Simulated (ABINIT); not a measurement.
**Electronic-structure run, with input and output: Li (part 3 of 3)**

The same run, continued: Li (Im-3m, 1 atom in the cell); Kohn-Sham DFT of a periodic cell, AM05, JTH PAW PBE v2.0, no spin polarisation (ABINIT 10.8.3); cutoff 408.17 eV, 11×11×11 k-mesh, fermi-dirac of 0.05 eV. The structure derives from an entry of the Crystallography Open Database.

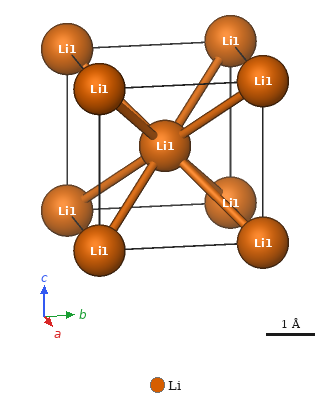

The input geometry (ball-and-stick view of the cell 2 times as large as that of the calculation, set on its symmetry axes, seen slightly off an axis; atoms are numbered from 1 in the order of the input).

**Output, continued**
```
 -46.00651   -3.12962   11.49677   11.49677   11.50138   16.47247   16.47247   19.62548
  19.62548   20.36333
 kpt#  24, nband= 10, wtk=  1.00000, kpt=  0.1071  0.1071  0.1071 (reduced coord)
 -46.00241   -2.42307    9.27183    9.27183   10.17903   17.09152   17.09152   20.55347
  20.55347   21.29767
 kpt#  25, nband= 10, wtk=  1.00000, kpt=  0.1429  0.1429  0.1429 (reduced coord)
 -45.99846   -1.43412    7.22280    7.22280    9.14127   18.20213   18.20213   21.85325
  21.85325   22.60572
 kpt#  26, nband= 10, wtk=  1.00000, kpt=  0.1786  0.1786  0.1786 (reduced coord)
 -45.99561   -0.16834    5.48164    5.48164    8.39452   19.64256   19.64256   23.51878
  23.51878   24.29480
 kpt#  27, nband= 10, wtk=  1.00000, kpt=  0.2143  0.2143  0.2143 (reduced coord)
 -45.99434    1.35184    4.08490    4.08490    7.92019   21.24753   21.24753   23.76729
  25.52379   25.52382
 kpt#  28, nband= 10, wtk=  1.00000, kpt=  0.2500  0.2500  0.2500 (reduced coord)
 -45.99406    3.04583    3.04583    3.04583    7.73600   22.54003   22.54003   22.54003
  27.21801   27.21848
 kpt#  29, nband= 10, wtk=  1.00000, kpt=  0.2857  0.1429  0.2857 (reduced coord)
 -45.99392    2.36986    2.36986    4.62050    8.05083   20.76563   22.13635   22.13635
  25.19648   25.19648
 kpt#  30, nband= 10, wtk=  1.00000, kpt=  0.3214  0.0357  0.3214 (reduced coord)
 -45.99336    2.05881    2.05881    5.46477    9.33988   19.06424   19.28483   19.28483
  24.57336   24.57336
 kpt#  31, nband= 10, wtk=  1.00000, kpt=  0.3571 -0.0714  0.3571 (reduced coord)
 -45.99183    2.11194    2.11194    5.61436   11.24504   16.08181   16.08181   18.10264
  24.66774   24.66774
 kpt#  32, nband= 10, wtk=  1.00000, kpt=  0.3929 -0.1786  0.3929 (reduced coord)
 -45.98934    2.52467    2.52467    5.50051   12.56135   13.13604   13.13604   18.76642
  25.10540   25.10540
 kpt#  33, nband= 10, wtk=  1.00000, kpt=  0.4286 -0.2857  0.4286 (reduced coord)
 -45.98670    3.28183    3.28183    5.31344   10.55022   10.55022   12.81804   21.33768
  25.84615   25.84615
 kpt#  34, nband= 10, wtk=  1.00000, kpt=  0.4643 -0.3929  0.4643 (reduced coord)
 -45.98448    4.31741    4.31741    5.15521    8.41267    8.41267   12.73271   24.86072
  26.79331   26.79331
 kpt#  35, nband= 10, wtk=  1.00000, kpt=  0.5000 -0.5000  0.5000 (reduced coord)
 -45.98386    5.09398    5.09398    5.09398    7.26812    7.26812   12.68216   27.40882
  27.40882   27.40882

== END DATASET(S) ==============================================================
================================================================================

 -outvars: echo values of variables after computation  --------
            acell      1.0000000000E+00  1.0000000000E+00  1.0000000000E+00 Bohr
           etotal1    -7.4357376182E+00
            fcart1    -0.0000000000E+00 -0.0000000000E+00 -0.0000000000E+00
            rprim     -3.3158079446E+00  3.3158079446E+00  3.3158079446E+00
                       3.3158079446E+00 -3.3158079446E+00  3.3158079446E+00
                       3.3158079446E+00  3.3158079446E+00 -3.3158079446E+00
           strten1     2.0619390732E-05  2.0619390732E-05  2.0619390732E-05
                       0.0000000000E+00  0.0000000000E+00  0.0000000000E+00
 Calculation completed.
```

This output came from the following input.

**The input**
```
# Datasets: ground state, then fixed potential
ndtset 2

# Pseudopotentials
pp_dirpath "./"
pseudos "Li.GGA_PBE-JTH.xml"

# Structure
acell 3*1.0
rprim
    -3.3158079446     3.3158079446     3.3158079446
     3.3158079446    -3.3158079446     3.3158079446
     3.3158079446     3.3158079446    -3.3158079446
ntypat 1
znucl 3
natom 1
typat 1
xred
     0.0000000000     0.0000000000     0.0000000000

# Plane-wave basis
ecut 15.0
pawecutdg 30.0

# Exchange and correlation
ixc -120135

# Bands and occupations
occopt 3
tsmear 0.00183747

# SCF cycle
nstep 100

# Output
iomode 3
prtwf 0
prteig 0
prtebands 0
enunit 1
prtden1 1
prtvha1 1
prtvclmb1 1
prtpot1 1

# Dataset 1
kptopt1 1
ngkpt1 11 11 11
nshiftk1 1
shiftk1 0.0 0.0 0.0
nband1 6
tolvrs1 1.0e-9

# Dataset 2: bands along G-H-N-G-P-H
iscf2 -2
getden2 1
nband2 10
nbdbuf2 2
tolwfr2 1.0e-12
kptopt2 -5
ndivsm2 6
prteig2 1
prtvol2 -3
kptbounds2
     0.0000000000     0.0000000000     0.0000000000
     0.5000000000    -0.5000000000     0.5000000000
     0.0000000000     0.0000000000     0.5000000000
     0.0000000000     0.0000000000     0.0000000000
     0.2500000000     0.2500000000     0.2500000000
     0.5000000000    -0.5000000000     0.5000000000
```

Run as:
```bash
abinit run.abi > log 2>&1
```

**Key numbers**

- outcome: converged
- space group (tolerance 0.01 Å): Im-3m (229)
- electrons treated: 3
- free energy: −202.3367 eV
- Fermi energy: −0.204 eV
- gap on the k-point mesh: none (metallic)
- pressure: −0.61 GPa
- largest force (length of the vector): under 0.001 eV/Å
- hardware: 1 thread of Arm Neoverse V1, 24 GiB of memory available, shared host
- wall time: 6.4 s
- peak memory: 0.13 GiB
